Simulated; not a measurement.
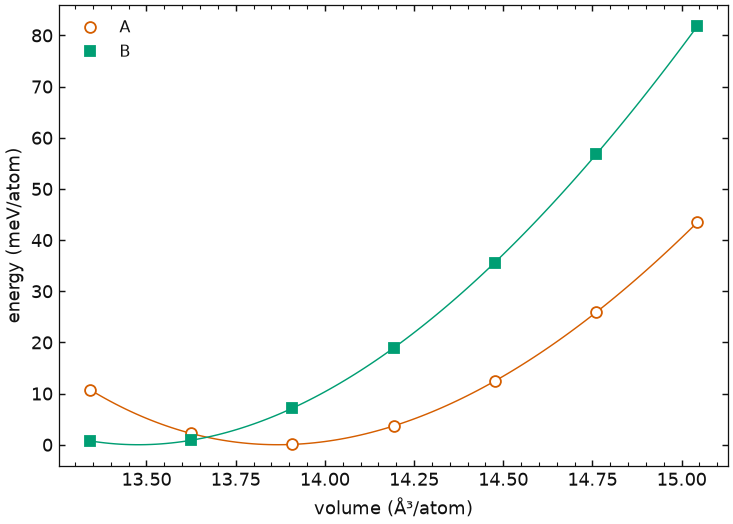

The figure compares two calculations of the energy against volume, each curve from its own zero. The first is for Gd₂O₃, space group P-3m1 (No. 164).

The cell holds 5 atoms.

Method: all-electron LAPW DFT, collinear spins; energies at scaled volumes of the given cell, shape and fractions fixed, counted from the fit's minimum, third-order Birch-Murnaghan fit. Level: PBEsol, collinear spin.

- k mesh: 8×8×5
- occupations: Fermi–Dirac
- smearing width: 0.05 eV
- potentials: all electron LAPW, scalar relativistic
- program settings: basis error eV/atom 0.002

In the second, the level changes from PBEsol to LDA.

Which of A and B is the second calculation, and what did the change do?

B. The equilibrium volume falls from 13.87 to 13.48 Å³/atom (−2.8 %) and the bulk modulus rises from 161 to 175 GPa (+8.7 %).

For both, limits of the calculation: the atomic fractions, and in a volume scan the shape, are frozen while scaling, which makes layered, chain and framework solids too stiff.

V0 and the bulk modulus come from third-order Birch–Murnaghan fits.

Wall-clock times with 5 atoms in the input: PBEsol equation of state, 13 min; LDA equation of state, 16 min. They ran on 4 threads of Intel Xeon at 2.5 GHz (Skylake/Cascade Lake). The times give a sense of scale, and aren't a controlled comparison. The hosts were shared with other jobs. The program was a development build.
